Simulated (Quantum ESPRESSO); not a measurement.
## A series of single points on Co₃Sn₂S₂

System: Co₃Sn₂S₂ (R-3m, 7 atoms in the cell).
Method: Kohn-Sham DFT of a periodic cell, LDA, GBRV 1.5 LDA, spin-polarised (Quantum ESPRESSO 7.5).

The 7 runs differ only in the geometry, by an even scaling of the cell at fixed fractional positions. The structure derives from an entry of the Crystallography Open Database.

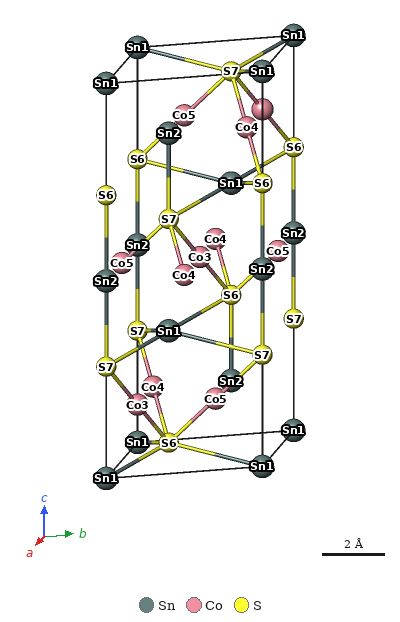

Figure 1. The structure of run 4 (ball-and-stick view of the cell 3 times as large as that of the calculation, set on its symmetry axes, seen slightly off an axis; atoms are numbered from 1 in the order of the input). An atom can appear more than once, as a periodic image.

### Input of run 4
```
&CONTROL
  calculation = 'scf'
  prefix = 'pwscf'
  outdir = './tmp'
  pseudo_dir = './pseudo'
  tprnfor = .true.
  tstress = .true.
  disk_io = 'nowf'
/
&SYSTEM
  ibrav = 0
  nat = 7
  ntyp = 3
  ecutwfc = 68
  ecutrho = 544
  nbnd = 62
  occupations = 'smearing'
  smearing = 'fd'
  degauss = 0.00367493
  nspin = 2
  starting_magnetization(1) = 0
  starting_magnetization(2) = 0.1176
  starting_magnetization(3) = 0
/
&ELECTRONS
  conv_thr = 1.4d-09
  electron_maxstep = 120
  mixing_beta = 0.3
/
ATOMIC_SPECIES
Sn   118.7100 sn_lda_v1.4.uspp.F.UPF
Co    58.9332 co_lda_v1.2.uspp.F.UPF
S     32.0600 s_lda_v1.4.uspp.F.UPF
CELL_PARAMETERS angstrom
   2.6786950000    1.5465452793    4.3758000000
  -2.6786950000    1.5465452793    4.3758000000
   0.0000000000   -3.0930905587    4.3758000000
ATOMIC_POSITIONS crystal
Sn     0.0000000000    0.0000000000    0.0000000000
Sn     0.5000000000    0.5000000000    0.5000000000
Co     0.0000000000    0.5000000000    0.0000000000
Co     0.5000000000    0.0000000000    0.0000000000
Co     0.0000000000    0.0000000000    0.5000000000
S      0.7170000000    0.7170000000    0.7170000000
S      0.2830000000    0.2830000000    0.2830000000
K_POINTS automatic
3 3 3 0 0 0
```

Command:
```bash
OMP_NUM_THREADS=1 mpirun -n 2 pw.x -nk 2 -in pw.in > pw.out
```

Lattice vectors (Å) and fractional positions of run 4:
```
   2.678695    1.546545    4.375800
  -2.678695    1.546545    4.375800
   0.000000   -3.093091    4.375800
Sn  0.000000  0.000000  0.000000
Sn  0.500000  0.500000  0.500000
Co  0.000000  0.500000  0.000000
Co  0.500000  0.000000 -0.000000
Co -0.000000 -0.000000  0.500000
S   0.717000  0.717000  0.717000
S   0.283000  0.283000  0.283000
```

Run 3 differs from it as follows:
```diff
-   2.6786950000    1.5465452793    4.3758000000
-  -2.6786950000    1.5465452793    4.3758000000
-   0.0000000000   -3.0930905587    4.3758000000
+   2.6607166395    1.5361654680    4.3464313299
+  -2.6607166395    1.5361654680    4.3464313299
+   0.0000000000   -3.0723309362    4.3464313299
```

### Results, with one run withheld

```tsv
run	volume per atom (Å³)	free energy per atom, from the lowest run given (meV)	pressure (GPa)
1	14.606	0.00	−1.62
2	14.917	5.65	−4.71
3	15.227	?	?
4	15.538	33.26	−9.85
5	15.849	53.88	−11.93
6	16.160	78.40	−13.79
7	16.470	106.20	−15.40
```

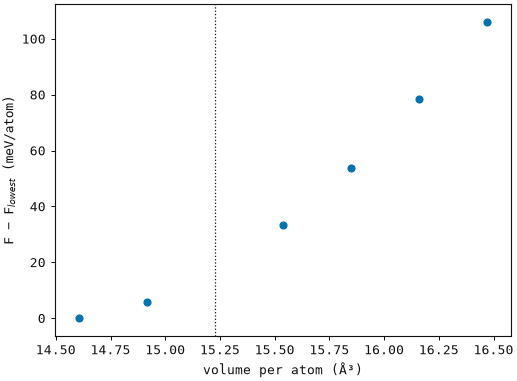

Figure 2. Free energy per atom of the runs given; the dotted line marks run 3.

Estimate the energy of run 3 from the others.

A cubic polynomial in V^(−2/3) (the Birch–Murnaghan form), fitted to the 6 runs given, misses them by at most 0.03 meV per atom. With x = V^(−2/3) − 0.16040 Å⁻², it reads F = 34.959 − 8878.5 x + 5.4238e+05 x² + 1.6402e+06 x³ (meV per atom). At run 3 it gives 16.95 meV per atom, and the run itself gives 16.95. The slope of the fit gives a pressure −dF/dV of −7.16 GPa there, and the run prints −7.45 GPa. The two needn't agree exactly: the fit is approximate, and the printed stress carries an error of its own. The fit has no minimum inside this range.

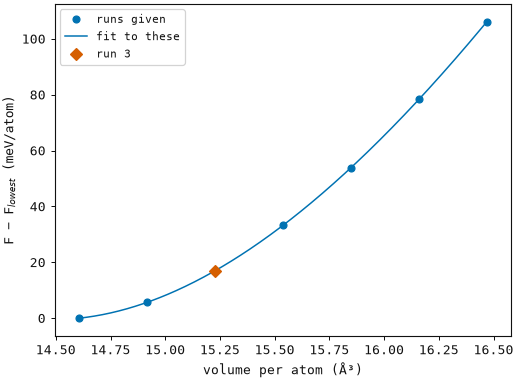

Figure 3. The fit and the withheld run.

### Some lines of the output (run 3)
```
[...]
     total energy              =   -1261.25750217 Ry
     total energy              =   -1261.25751299 Ry
     total energy              =   -1261.25755023 Ry
     total energy              =   -1261.25754784 Ry
     total energy              =   -1261.25755264 Ry
     total energy              =   -1261.25755016 Ry
     total energy              =   -1261.25755420 Ry
     total energy              =   -1261.25755635 Ry
     total energy              =   -1261.25755647 Ry
     the Fermi energy is    14.0597 ev
!    total energy              =   -1261.25755651 Ry
     The total energy is F=E-TS. E is the sum of the following terms:
     Computing stress (Cartesian axis) and pressure
          total   stress  (Ry/bohr**3)                   (kbar)     P=      -74.49
```

Notes: Points of doubt noted for this run: coarse mesh.

Run times: 7 timed runs behind this (LDA single point; inputs of 7 atoms) needed 2.5 to 3 min of wall time each (median 2.9 min), on 2 MPI ranks of Arm Neoverse V2. The hosts were shared with other jobs, which can slow a run.
